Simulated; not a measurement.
**A series of single points on ZnSe**

System: ZnSe (P4/nmm, 4 atoms in the cell).
Method: DFT LDA, scalar-relativistic, plane waves, PAW, no spin polarisation.

The 7 runs differ only in the geometry, by a shift of atoms along one path in a fixed cell. The shift s is measured from run 4: Se3 moves along the Cartesian direction (0.00, 0.00, 1.00), and Se4 with it in fixed proportion. The structure derives from a Materials Project entry.

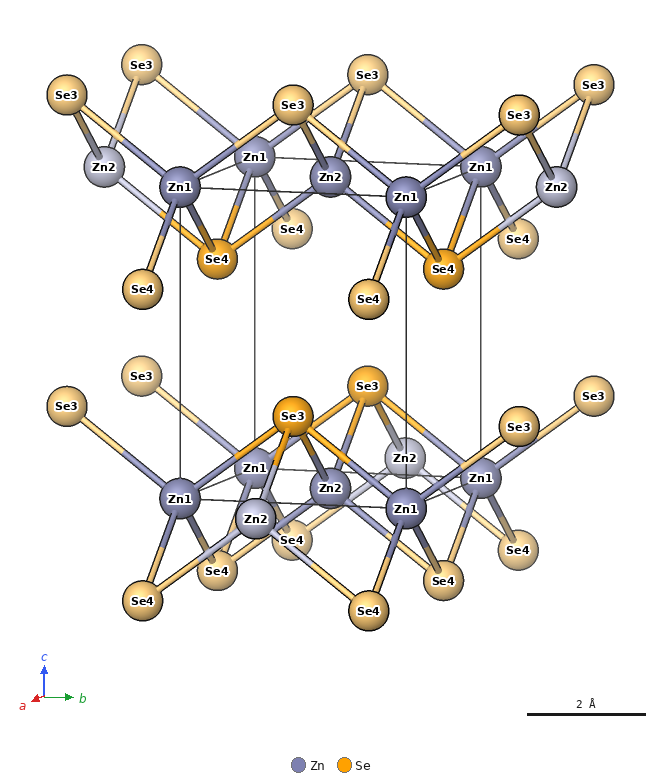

Figure 1. The structure of run 4 (ball-and-stick view of the cell of the calculation, seen slightly off an axis; neighbours outside the cell are drawn fainter; atoms are numbered from 1 in the order of the input).

### Input of run 4
```yaml
crystal:
  lattice:
    - [4.0437991417, 0.0, 0.0]
    - [0.0, 4.0437991417, 0.0]
    - [0.0, 0.0, 5.3369824815]
  atoms:
    - { symbol: Zn, position: [0.0, 0.0, 0.0] }
    - { symbol: Zn, position: [0.5, 0.5, 0.0] }
    - { symbol: Se, position: [0.0, 0.5, 0.2796655406] }
    - { symbol: Se, position: [0.5, 0.0, 0.7203344594] }
basis:
  ecutwfc: 520.0
kpoints:
  mp_grid: { grid: [8, 8, 6] }
hamiltonian:
  xc: lda
scf:
  occupations: { method: gaussian, width: 0.05 }
output:
  forces: true
  stress: true
  eigenvalues: true
```

Command:
```bash
dft run input.yaml --threads 1 --pin off --max-ram 2048MiB --backend cpu --events-out ev --progress --plain --runs-dir out
```

Lattice vectors (Å) and fractional positions of run 4:
```
   4.043799    0.000000    0.000000
   0.000000    4.043799    0.000000
   0.000000    0.000000    5.336982
Zn  0.000000  0.000000  0.000000
Zn  0.500000  0.500000  0.000000
Se  0.000000  0.500000  0.279666
Se  0.500000  0.000000  0.720334
```

Run 2 differs from it as follows:
```diff
-    - { symbol: Se, position: [0.0, 0.5, 0.2796655406] }
-    - { symbol: Se, position: [0.5, 0.0, 0.7203344594] }
+    - { symbol: Se, position: [0.0, 0.5, 0.2419974579] }
+    - { symbol: Se, position: [0.5, 0.0, 0.7580025421] }
```

### Results, with one run withheld

```csv
run,shift s of Se3 (Å),"free energy per atom, from the lowest run given (meV)",pressure (GPa),gap on the mesh (eV),force along the path (eV/Å)
1,−0.3016,166.02,10.39,0.78,5.352
2,−0.2010,?,?,?,?
3,−0.1005,2.94,0.74,1.28,1.132
4,0.0000,0.00,−3.01,1.47,−0.870
5,0.1005,44.87,−6.00,1.09,−2.658
6,0.2010,131.18,−8.26,0.69,−4.159
7,0.3016,251.08,−9.80,0.27,−5.324
```

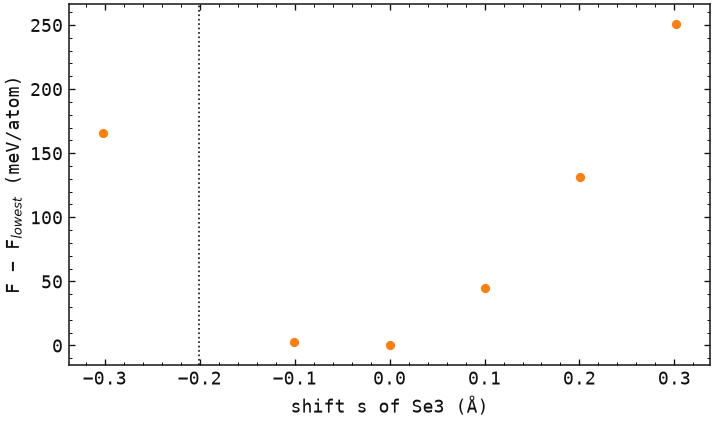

Figure 2. Free energy per atom of the runs given; the dotted line marks run 2.

What should run 2 give?

A cubic polynomial in the coordinate, fitted to the 6 runs given, misses them by at most 0.70 meV per atom. With x = s − 0.0335, it reads F = 10.622 + 372.2 x + 2198.3 x² − 886.35 x³ (meV per atom). At run 2 it gives 55.66 meV per atom, and the run itself gives 57.86. The slope of the fit gives a force −dF/ds of 3.220 eV/Å along the path (summed over the atoms that move), and the printed forces give 3.246 eV/Å. The fit has its minimum at s = −0.0472 Å. The gap on the mesh lies between 0.27 eV (run 7) and 1.47 eV (run 4); run 2 has 0.94 eV. These are gaps of this functional on this mesh, which can miss the band edges; they aren't the measured gap.

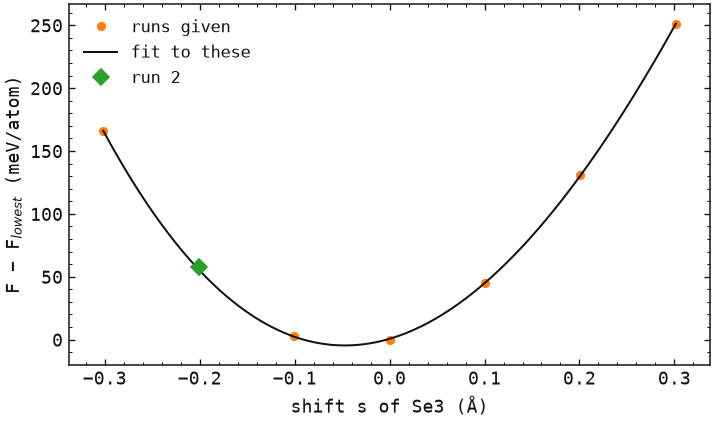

Figure 3. The fit and the withheld run.

### Output, shortened to warnings, some set-up lines, iterations and results (run 2)
```
Basis set: ecut = 520 eV, 2363 PW (Γ)
Symmetry: 16 space group operations
k-points: 60 of 384
Initial density: superposition of atomic densities (neutral atoms: chi_scale 0, normalization atom), corrected by the library's trained network
[...]
SCF iter   1: F=—  HF=-17260.729349 eV  |F-HF|=—  |Δ(HF+E_count)|=         —  Δρ=4.43e-3  dr2=7.78e-3  ethr=1.77e-3  ⟨swp⟩=6.2  Hψ=8940  notcnv=0  defer=1
SCF iter   2: F=—  HF=-17260.727244 eV  |F-HF|=—  |Δ(HF+E_count)|=   2.10e-3  Δρ=2.31e-3  dr2=3.25e-3  ethr=1.39e-5  ⟨swp⟩=2.0  Hψ=3709  notcnv=0  defer=70
SCF iter   3: F=—  HF=-17260.726807 eV  |F-HF|=—  |Δ(HF+E_count)|=   4.37e-4  Δρ=1.36e-3  dr2=8.18e-4  ethr=5.80e-6  ⟨swp⟩=2.0  Hψ=2891  notcnv=0  defer=32
SCF iter   4: F=—  HF=-17260.726652 eV  |F-HF|=—  |Δ(HF+E_count)|=   1.55e-4  Δρ=2.32e-4  dr2=5.57e-5  ethr=1.46e-6  ⟨swp⟩=2.0  Hψ=2840  notcnv=0  defer=32
SCF iter   5: F=—  HF=-17260.726654 eV  |F-HF|=—  |Δ(HF+E_count)|=   1.32e-6  Δρ=8.44e-5  dr2=1.07e-5  ethr=9.95e-8  ⟨swp⟩=2.3  Hψ=3271  notcnv=0  defer=32
SCF iter   6: F=—  HF=-17260.726656 eV  |F-HF|=—  |Δ(HF+E_count)|=   2.05e-6  Δρ=2.22e-5  dr2=7.91e-7  ethr=1.90e-8  ⟨swp⟩=2.9  Hψ=3267  notcnv=0  defer=32
SCF iter   7: F=—  HF=-17260.726656 eV  |F-HF|=—  |Δ(HF+E_count)|=   1.55e-7  Δρ=1.14e-5  dr2=1.09e-7  ethr=1.41e-9  ⟨swp⟩=2.0  Hψ=3612  notcnv=0  defer=32
SCF iter   8: F=-17260.726656 eV  HF=-17260.726656 eV  |F-HF|=1.52e-9  |Δ(HF+E_count)|=   2.67e-8  Δρ=2.83e-6  dr2=5.33e-9  ethr=1.79e-10  ⟨swp⟩=7.0  Hψ=8212  notcnv=0
SCF 1 converged in 8 iterations: F = -17260.726656 eV  dr2 = 5.33e-9
SCF converged after 8 iterations
Free energy (F): -17260.726656 eV
Harris-Foulkes:  -17260.726656 eV  (|F-HF|=1.52e-9)
Internal energy: -17260.726656 eV  (E = F + TS)
E sigma→0 (E₀):  -17260.726656 eV
Fermi energy:    7.760574 eV
--- Per-component energies (eV) ---
  E_band       = -772.376495
  E_kinetic    = 506.867679
  E_local      = -9374.829429  (includes V_loc(G=0)·N_el)
  E_nonlocal   = 56.463350
  E_hartree    = 4357.808877
  E_xc         = -480.927640
  E_vxc        = -307.464982  (∫ρ·V_xc dr)
  E_paw        = -7166.469396  (= ΣΔE_a)
  E_vpaw       = -369.029693  (= ΣTr[D̂ρ^β])
  E_aug_tail   = -0.000395  (compensation charges beyond the density's cutoff)
  E_ewald      = -5167.188708
  E_core_change = 7.549007  (= ΣΔE_core)
  E_smearing   = -0.000000  (= −TS)
  E_closure    = -0.000000  (closes the sum)
  Σ components = -17260.726656   (vs F -17260.726656, Δ=0.00e0)
--- Forces (eV/Å), atoms counted from 1 ---
  atom   1  Zn     0.00000000     0.00000000     0.00000000
  atom   2  Zn    -0.00000000     0.00000000    -0.00000000
  atom   3  Se     0.00000000     0.00000000     1.62309084
  atom   4  Se    -0.00000000     0.00000000    -1.62309084
  max |Σ_I F_I| component: 2.22e-16 eV/Å
--- Stress (GPa, compression-positive) ---
        4.589363       0.000000      -0.000000
        0.000000       4.589363       0.000000
       -0.000000       0.000000       6.474268
  P = ⅓ Tr σ = 5.2177 GPa (52.177 kbar)
```

Cost: 6 timed runs behind this (LDA single point; inputs of 4 atoms) took 13 to 17 s of wall time each (median 15 s), on one thread of Intel Xeon Platinum 8259CL (Skylake/Cascade Lake). The hosts were shared with other jobs. The program was a development build.
